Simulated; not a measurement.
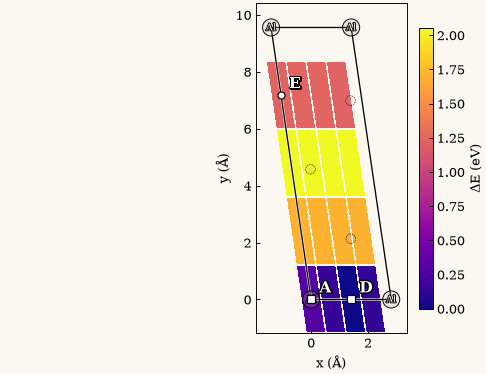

Si on an Al(101) slab cut from the P6_3/mmc phase, its upper half relaxed before the scan (18 atoms of substrate and one adsorbate in a 2 × 1 cell). Si is moved over the surface cell at a fixed height above a rigid substrate; the origin of the map has the adsorbate above Al17; the height is held at 2.50 Å. Places are given modulo a cell vector. The map is drawn in real space over the plane of the surface. The scan uses a 4 × 4 grid. Places are given in fractions of the 1 × 1 surface cell. Energies are in eV, from the lowest grid point. The runs have no spin polarisation, so an open-shell adsorbate far from the surface lies too high. At a fixed height the lowest place need not be the adsorption site. Theory: DFT PBE+D3(BJ), scalar-relativistic, plane waves, PAW. Settings: cutoff 420 eV, k-mesh 5×3×1, gaussian smearing 0.1 eV, no spin polarisation.

Drawn: one coloured cell a grid point, labelled circles for the atoms of the top layer and small ones for the second layer, the outline of one cell of the plane, lettered points.

Q: Rank the lettered points by energy, lowest first.

A: D (0.00 eV), A (0.31 eV), E (1.23 eV).

PAW datasets: the set soft_1.

The run behind this (19 atoms in its input) took 18 min on one thread of Arm Neoverse V2. Launch command: `dft run input.yaml --threads 1 --pin off --max-ram 3072MiB --backend cpu --events-out ev --progress --plain --runs-dir out`. The host was shared, and the program was a development build.
